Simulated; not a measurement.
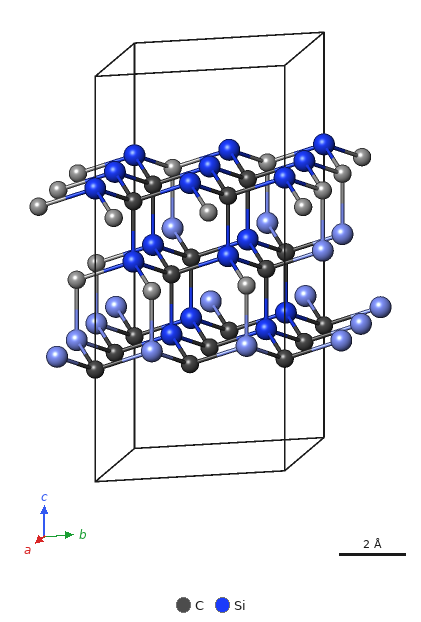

*The starting structure (ball-and-stick view of the cell of the calculation, with the vacuum cut short, seen slightly off an axis; neighbours outside the cell are drawn fainter).*

## SiC: geometry relaxation (part 1 of 3)

System: SiC (slab, 24 atoms in the cell).
Method: DFT PBE+D3(BJ), scalar-relativistic, plane waves, PAW, no spin polarisation.

The structure derives from an entry of the Crystallography Open Database. The input holds or restrains some coordinates. It belongs to a series of runs on one base structure; here: clean slab, lower half held.

What the program printed
```
Engine: dft, x86_64-unknown-linux-gnu
Pseudopotentials: kind: paw
Pseudopotential: C, paw, valence charge 4, recommended cutoff 420 eV (normal), C.paw
Pseudopotential: Si, paw, valence charge 4, recommended cutoff 420 eV (normal), Si.paw
Functional definition: PBE
  parameter kappa = 0.804
  parameter beta = 0.06672455060314922
  exchange = pbe_x(kappa = kappa, mu = beta*pi^2/3)
  correlation = pbe_c(beta = beta)
Crystal: 24 atoms, lattice volume = 741.878 Å³
Basis set: ecut = 420 eV, 14481 PW (Γ), exchange–correlation on 90×90×320 points (8 copies of the dense FFT grid, shifted against one another)
Bands: 72, of which v1, the nominal top of the filled ones, is band 48 counted from 1 (47 counted from 0)
Symmetry: 24 space group operations
Space group: P3m1 (ITA 156), of the structure as read, at distance tolerance 9.1e-5 Å
k-points: 7 of 36 (time reversal used)
Non-local potential: C, projectors of the file, l = 0: 2, l = 1: 2, l = 2: 1
Non-local potential: Si, projectors of the file, l = 0: 2, l = 1: 2, l = 2: 2
PAW form: soft (Blöchl's): semilocal exchange-correlation on the pseudo side does not see the compensation charge
PAW one-centre angular grid: C, 110 points (default); XC on 64 Gauss nodes
PAW one-centre angular grid: Si, 110 points (default); XC on 64 Gauss nodes
Initial density: superposition of atomic densities (neutral atoms: chi_scale 0, normalization atom), corrected by the library's trained network
Initial wavefunctions: pseudopotential atomic-orbital guess
Functional: x = pbe(κ = 0.804, μ = 0.2195149727645171), c = pbe(β = 0.06672455060314922)
SCF iter   1: F=—  HF=-10635.686152 eV  |F-HF|=—  |Δ(HF+E_count)|=         —  Δρ=1.80e-2  dr2=3.76e1  ethr=1.77e-3  p=0.569 e·Å  D=1.39e-1 V/Å  ΔV_dip=-3.14 eV  dr2_dipole=1.83e1  V_vac-E_F(+/−)=4.22/7.36 eV  ⟨swp⟩=11.4  Hψ=3341  notcnv=0  defer=54
efield: sawtooth ramp at fractional position 0.9800 (placed from the atoms, in the widest stretch of the axis that holds none; the zero of the levels goes with the place), width 0.0400; the density the first Hamiltonian is built on has a dipole p = 0.569 e·Å; the dipole correction subtracts the counter field D = 1.39e-1 V/Å, which shifts the + side's vacuum level by -3.14 eV against the − side's; the planar-averaged density in the ramp window peaks in size at 2.1e-5 e/Å³
preconditioner: auto → LDOS  [insulator: Δε(μ)=0.070 eV  Ē_g=10.544 eV  σ=0.050 eV  W_gap=0.60  n_scr=78 (ndim 8)  ℏωp=13.4 eV  f_vac=0.575  D(μ)=5.01/eV (n_scr^D=6)  ε∞_Penn≈2.6  β→1.0]
SCF iter   2: F=—  HF=-10645.354101 eV  |F-HF|=—  |Δ(HF+E_count)|=    9.67e0  Δρ=3.71e-2  dr2=1.56e2  ethr=1.77e-3  p=-0.289 e·Å  D=-7.05e-2 V/Å  ΔV_dip=1.60 eV  dr2_dipole=7.09e1  V_vac-E_F(+/−)=6.63/5.03 eV  ⟨swp⟩=4.4  Hψ=954  notcnv=1  defer=108  recentre
preconditioner: auto → Resta (q_TF=auto, 1.940 Å⁻¹)  ε∞=2.4  [insulator: Δε(μ)=1.583 eV  Ē_g=11.237 eV  σ=0.050 eV  W_gap=1.00  n_scr=78 (ndim 8)  ℏωp=13.4 eV  f_vac=0.579  D(μ)=0.00/eV (n_scr^D=0)  ε∞_Penn≈2.4  vacuum switching on, ρ_ref=9.2e-3 e/Å³  β→0.5]
SCF iter   3: F=—  HF=-10637.096362 eV  |F-HF|=—  |Δ(HF+E_count)|=    8.26e0  Δρ=2.74e-2  dr2=8.66e1  ethr=1.77e-3  p=0.208 e·Å  D=5.07e-2 V/Å  ΔV_dip=-1.15 eV  dr2_dipole=3.94e1  V_vac-E_F(+/−)=5.22/6.37 eV  ⟨swp⟩=3.6  Hψ=890  notcnv=0  defer=133
SCF iter   4: F=—  HF=-10635.798118 eV  |F-HF|=—  |Δ(HF+E_count)|=    1.30e0  Δρ=1.98e-2  dr2=4.63e1  ethr=1.77e-3  p=0.318 e·Å  D=7.75e-2 V/Å  ΔV_dip=-1.76 eV  dr2_dipole=2.09e1  V_vac-E_F(+/−)=4.94/6.70 eV  ⟨swp⟩=1.1  Hψ=432  notcnv=0  defer=129
SCF iter   5: F=—  HF=-10635.522217 eV  |F-HF|=—  |Δ(HF+E_count)|=   2.76e-1  Δρ=1.53e-2  dr2=2.90e1  ethr=1.77e-3  p=0.482 e·Å  D=1.18e-1 V/Å  ΔV_dip=-2.66 eV  dr2_dipole=1.37e1  V_vac-E_F(+/−)=4.28/6.95 eV  ⟨swp⟩=1.9  Hψ=560  notcnv=0  defer=107
SCF iter   6: F=—  HF=-10635.427849 eV  |F-HF|=—  |Δ(HF+E_count)|=   9.44e-2  Δρ=1.30e-2  dr2=2.05e1  ethr=1.77e-3  p=0.441 e·Å  D=1.08e-1 V/Å  ΔV_dip=-2.43 eV  dr2_dipole=9.59e0  V_vac-E_F(+/−)=4.32/6.76 eV  ⟨swp⟩=1.7  Hψ=458  notcnv=0  defer=94
SCF iter   7: F=—  HF=-10635.262183 eV  |F-HF|=—  |Δ(HF+E_count)|=   1.66e-1  Δρ=5.23e-3  dr2=3.25e0  ethr=1.77e-3  p=0.339 e·Å  D=8.28e-2 V/Å  ΔV_dip=-1.87 eV  dr2_dipole=1.51e0  V_vac-E_F(+/−)=4.60/6.47 eV  ⟨swp⟩=1.1  Hψ=384  notcnv=0  defer=94
SCF iter   8: F=—  HF=-10635.234679 eV  |F-HF|=—  |Δ(HF+E_count)|=   2.75e-2  Δρ=2.36e-4  dr2=2.01e-3  ethr=1.77e-3  p=0.358 e·Å  D=8.74e-2 V/Å  ΔV_dip=-1.98 eV  dr2_dipole=5.34e-4  V_vac-E_F(+/−)=4.48/6.46 eV  ⟨swp⟩=2.0  Hψ=600  notcnv=0  defer=103
SCF iter   9: F=—  HF=-10635.233727 eV  |F-HF|=—  |Δ(HF+E_count)|=   9.52e-4  Δρ=5.46e-4  dr2=3.28e-2  ethr=2.10e-6  p=0.357 e·Å  D=8.71e-2 V/Å  ΔV_dip=-1.97 eV  dr2_dipole=1.56e-2  V_vac-E_F(+/−)=4.48/6.45 eV  ⟨swp⟩=2.3  Hψ=801  notcnv=0  defer=112
SCF iter  10: F=—  HF=-10635.233468 eV  |F-HF|=—  |Δ(HF+E_count)|=   2.59e-4  Δρ=1.18e-4  dr2=1.03e-3  ethr=2.10e-6  p=0.360 e·Å  D=8.78e-2 V/Å  ΔV_dip=-1.99 eV  dr2_dipole=5.03e-4  V_vac-E_F(+/−)=4.46/6.45 eV  ⟨swp⟩=1.0  Hψ=392  notcnv=0  defer=112
SCF iter  11: F=—  HF=-10635.233474 eV  |F-HF|=—  |Δ(HF+E_count)|=   5.31e-6  Δρ=1.05e-4  dr2=1.26e-3  ethr=1.08e-6  p=0.361 e·Å  D=8.80e-2 V/Å  ΔV_dip=-1.99 eV  dr2_dipole=6.06e-4  V_vac-E_F(+/−)=4.46/6.45 eV  ⟨swp⟩=1.0  Hψ=392  notcnv=0  defer=112
SCF iter  12: F=-10635.233448 eV  HF=-10635.233472 eV  |F-HF|=2.46e-5  |Δ(HF+E_count)|=   1.39e-6  Δρ=1.77e-5  dr2=1.88e-5  ethr=2.34e-8  p=0.362 e·Å  D=8.83e-2 V/Å  ΔV_dip=-2.00 eV  dr2_dipole=7.39e-6  V_vac-E_F(+/−)=4.45/6.45 eV  ⟨swp⟩=49.1  Hψ=7569  notcnv=0
SCF 1 converged in 12 iterations: F = -10635.233448 eV  dr2 = 1.88e-5
  Residual-converged pass: ⟨swp⟩=1.0  Hψ=532  notcnv=0  max |occ|·‖R‖ = 7.0e-9 eV (tolerance 1.0e-8 eV)  dr2=1.88e-5  dr2_onsite=6.71e-8  max |Δocc| = 2.8e-10
  greatest PAW one-centre occupation: 0.666 electrons in one spin orbital (limit 2), on the C atom at site 3 (counted from 0), in its partial waves of l = 0
relax step   1: F+E_penalty+E_count = -10635.23344759 eV  Δ(F+E_penalty+E_count) = +0.000e0 eV  max|allowed force component| = 1.167e0 eV/Å  Δτ_max = 0.0000 Å  (12 SCF iters, dr2 threshold 2.25e-5 eV, accepted)
Initial density: handed on by an earlier stage of this run
Initial wavefunctions: those handed on with the density
SCF iter   1: F=—  HF=-10635.392980 eV  |F-HF|=—  |Δ(HF+E_count)|=         —  Δρ=6.41e-3  dr2=4.76e0  ethr=3.10e-3  p=0.362 e·Å  D=8.83e-2 V/Å  ΔV_dip=-2.00 eV  dr2_dipole=2.18e0  V_vac-E_F(+/−)=4.43/6.43 eV  ⟨swp⟩=2.0  Hψ=685  notcnv=0  defer=112
efield: sawtooth ramp at fractional position 0.9800 (handed on by an earlier solve), width 0.0400; the density the first Hamiltonian is built on has a dipole p = 0.362 e·Å; the dipole correction subtracts the counter field D = 8.83e-2 V/Å, which shifts the + side's vacuum level by -2.00 eV against the − side's; the planar-averaged density in the ramp window peaks in size at 9.9e-8 e/Å³
preconditioner: auto → LDOS  [insulator: Δε(μ)=0.087 eV  Ē_g=10.568 eV  σ=0.050 eV  W_gap=0.77  n_scr=78 (ndim 8)  ℏωp=13.4 eV  f_vac=0.579  D(μ)=3.85/eV (n_scr^D=6)  ε∞_Penn≈2.6  β→1.0]
SCF iter   2: F=—  HF=-10637.442771 eV  |F-HF|=—  |Δ(HF+E_count)|=    2.05e0  Δρ=2.89e-2  dr2=1.12e2  ethr=3.10e-3  p=0.620 e·Å  D=1.51e-1 V/Å  ΔV_dip=-3.43 eV  dr2_dipole=5.29e1  V_vac-E_F(+/−)=3.33/6.76 eV  ⟨swp⟩=1.6  Hψ=587  notcnv=0  defer=119  recentre
SCF iter   3: F=—  HF=-10635.359979 eV  |F-HF|=—  |Δ(HF+E_count)|=    2.08e0  Δρ=9.55e-4  dr2=3.71e-2  ethr=3.10e-3  p=0.383 e·Å  D=9.35e-2 V/Å  ΔV_dip=-2.12 eV  dr2_dipole=1.56e-2  V_vac-E_F(+/−)=4.36/6.48 eV  ⟨swp⟩=2.4  Hψ=480  notcnv=0  defer=119
SCF iter   4: F=—  HF=-10635.356193 eV  |F-HF|=—  |Δ(HF+E_count)|=   3.79e-3  Δρ=3.80e-4  dr2=2.62e-3  ethr=3.87e-5  p=0.387 e·Å  D=9.45e-2 V/Å  ΔV_dip=-2.14 eV  dr2_dipole=9.49e-4  V_vac-E_F(+/−)=4.35/6.49 eV  ⟨swp⟩=2.0  Hψ=923  notcnv=0  defer=112
SCF iter   5: F=—  HF=-10635.356222 eV  |F-HF|=—  |Δ(HF+E_count)|=   2.84e-5  Δρ=1.66e-4  dr2=1.39e-3  ethr=2.73e-6  p=0.389 e·Å  D=9.48e-2 V/Å  ΔV_dip=-2.15 eV  dr2_dipole=5.99e-4  V_vac-E_F(+/−)=4.35/6.49 eV  ⟨swp⟩=2.6  Hψ=667  notcnv=0  defer=112
SCF iter   6: F=—  HF=-10635.356243 eV  |F-HF|=—  |Δ(HF+E_count)|=   2.12e-5  Δρ=6.51e-5  dr2=4.12e-4  ethr=1.45e-6  p=0.390 e·Å  D=9.50e-2 V/Å  ΔV_dip=-2.15 eV  dr2_dipole=1.77e-4  V_vac-E_F(+/−)=4.34/6.49 eV  ⟨swp⟩=1.0  Hψ=392  notcnv=0  defer=112
SCF iter   7: F=-10635.356229 eV  HF=-10635.356243 eV  |F-HF|=1.45e-5  |Δ(HF+E_count)|=   3.53e-7  Δρ=1.58e-5  dr2=1.19e-5  ethr=8.87e-8  p=0.390 e·Å  D=9.50e-2 V/Å  ΔV_dip=-2.15 eV  dr2_dipole=5.07e-6  V_vac-E_F(+/−)=4.34/6.49 eV  ⟨swp⟩=30.0  Hψ=6548  notcnv=0
SCF 2 converged in 7 iterations: F = -10635.356229 eV  dr2 = 1.19e-5
relax step   2: F+E_penalty+E_count = -10635.35622889 eV  Δ(F+E_penalty+E_count) = -1.228e-1 eV  max|allowed force component| = 8.435e-1 eV/Å  Δτ_max = 0.0331 Å  (7 SCF iters, dr2 threshold 8.51e-5 eV, accepted)
SCF iter   1: F=—  HF=-10635.625305 eV  |F-HF|=—  |Δ(HF+E_count)|=         —  Δρ=1.03e-2  dr2=8.82e0  ethr=3.10e-3  p=0.390 e·Å  D=9.50e-2 V/Å  ΔV_dip=-2.15 eV  dr2_dipole=3.80e0  V_vac-E_F(+/−)=4.31/6.46 eV  ⟨swp⟩=3.6  Hψ=953  notcnv=0  defer=108
efield: sawtooth ramp at fractional position 0.9800 (handed on by an earlier solve), width 0.0400; the density the first Hamiltonian is built on has a dipole p = 0.390 e·Å; the dipole correction subtracts the counter field D = 9.50e-2 V/Å, which shifts the + side's vacuum level by -2.15 eV against the − side's; the planar-averaged density in the ramp window peaks in size at 2.0e-7 e/Å³
preconditioner: auto → LDOS  [insulator: Δε(μ)=0.077 eV  Ē_g=10.553 eV  σ=0.050 eV  W_gap=0.72  n_scr=78 (ndim 8)  ℏωp=13.4 eV  f_vac=0.578  D(μ)=3.99/eV (n_scr^D=6)  ε∞_Penn≈2.6  β→1.0]
SCF iter   2: F=—  HF=-10639.791894 eV  |F-HF|=—  |Δ(HF+E_count)|=    4.17e0  Δρ=3.42e-2  dr2=1.60e2  ethr=3.10e-3  p=0.793 e·Å  D=1.93e-1 V/Å  ΔV_dip=-4.38 eV  dr2_dipole=7.53e1  V_vac-E_F(+/−)=2.60/6.98 eV  ⟨swp⟩=2.6  Hψ=817  notcnv=0  defer=126  recentre
SCF iter   3: F=—  HF=-10635.496129 eV  |F-HF|=—  |Δ(HF+E_count)|=    4.30e0  Δρ=4.70e-3  dr2=1.29e0  ethr=3.10e-3  p=0.415 e·Å  D=1.01e-1 V/Å  ΔV_dip=-2.29 eV  dr2_dipole=5.20e-1  V_vac-E_F(+/−)=4.22/6.51 eV  ⟨swp⟩=2.9  Hψ=789  notcnv=0  defer=108
SCF iter   4: F=—  HF=-10635.477172 eV  |F-HF|=—  |Δ(HF+E_count)|=   1.90e-2  Δρ=4.68e-3  dr2=2.25e0  ethr=1.34e-3  p=0.435 e·Å  D=1.06e-1 V/Å  ΔV_dip=-2.40 eV  dr2_dipole=1.01e0  V_vac-E_F(+/−)=4.13/6.53 eV  ⟨swp⟩=1.0  Hψ=581  notcnv=0  defer=113
SCF iter   5: F=—  HF=-10635.454042 eV  |F-HF|=—  |Δ(HF+E_count)|=   2.31e-2  Δρ=4.14e-4  dr2=1.00e-2  ethr=1.34e-3  p=0.446 e·Å  D=1.09e-1 V/Å  ΔV_dip=-2.46 eV  dr2_dipole=4.34e-3  V_vac-E_F(+/−)=4.11/6.57 eV  ⟨swp⟩=1.0  Hψ=380  notcnv=0  defer=113
SCF iter   6: F=—  HF=-10635.449006 eV  |F-HF|=—  |Δ(HF+E_count)|=   5.04e-3  Δρ=1.80e-4  dr2=3.03e-3  ethr=1.04e-5  p=0.445 e·Å  D=1.08e-1 V/Å  ΔV_dip=-2.46 eV  dr2_dipole=1.36e-3  V_vac-E_F(+/−)=4.12/6.57 eV  ⟨swp⟩=2.1  Hψ=745  notcnv=0  defer=124
SCF iter   7: F=—  HF=-10635.449033 eV  |F-HF|=—  |Δ(HF+E_count)|=   2.72e-5  Δρ=9.52e-5  dr2=8.63e-4  ethr=3.16e-6  p=0.443 e·Å  D=1.08e-1 V/Å  ΔV_dip=-2.45 eV  dr2_dipole=3.98e-4  V_vac-E_F(+/−)=4.12/6.57 eV  ⟨swp⟩=1.0  Hψ=430  notcnv=0  defer=124
SCF iter   8: F=—  HF=-10635.449035 eV  |F-HF|=—  |Δ(HF+E_count)|=   1.22e-6  Δρ=4.86e-5  dr2=2.15e-4  ethr=8.99e-7  p=0.443 e·Å  D=1.08e-1 V/Å  ΔV_dip=-2.45 eV  dr2_dipole=9.72e-5  V_vac-E_F(+/−)=4.12/6.57 eV  ⟨swp⟩=1.0  Hψ=380  notcnv=0  defer=124
SCF iter   9: F=—  HF=-10635.449038 eV  |F-HF|=—  |Δ(HF+E_count)|=   3.38e-6  Δρ=3.71e-5  dr2=1.26e-4  ethr=2.24e-7  p=0.443 e·Å  D=1.08e-1 V/Å  ΔV_dip=-2.45 eV  dr2_dipole=5.84e-5  V_vac-E_F(+/−)=4.12/6.57 eV  ⟨swp⟩=1.0  Hψ=380  notcnv=0  defer=124
SCF iter  10: F=-10635.449014 eV  HF=-10635.449039 eV  |F-HF|=2.45e-5  |Δ(HF+E_count)|=   8.24e-7  Δρ=1.48e-5  dr2=1.72e-5  ethr=4.63e-8  p=0.443 e·Å  D=1.08e-1 V/Å  ΔV_dip=-2.45 eV  dr2_dipole=7.98e-6  V_vac-E_F(+/−)=4.12/6.57 eV  ⟨swp⟩=31.4  Hψ=6410  notcnv=0
SCF 3 converged in 10 iterations: F = -10635.449014 eV  dr2 = 1.72e-5
relax step   3: F+E_penalty+E_count = -10635.44901440 eV  Δ(F+E_penalty+E_count) = -9.279e-2 eV  max|allowed force component| = 1.915e-1 eV/Å  Δτ_max = 0.0695 Å  (10 SCF iters, dr2 threshold 4.45e-5 eV, accepted)
iter 1 solved again at ethr=7.94e-4 eV; its pass at ethr=3.10e-3 eV (dr2=7.62e-1 eV) is discarded
```

Run time: a run of the PBE+D3(BJ) relaxation behind this (24 atoms in its input) took 62 s of wall time on 4 threads of Intel Xeon Platinum 8488C (Sapphire Rapids), with a peak memory of 1.6 GiB. The command was `dft run input.yaml --threads 4 --pin off --max-ram 10240MiB --backend cpu --events-out ev --progress --plain --runs-dir out`. The host was shared with other jobs. The program was a development build.
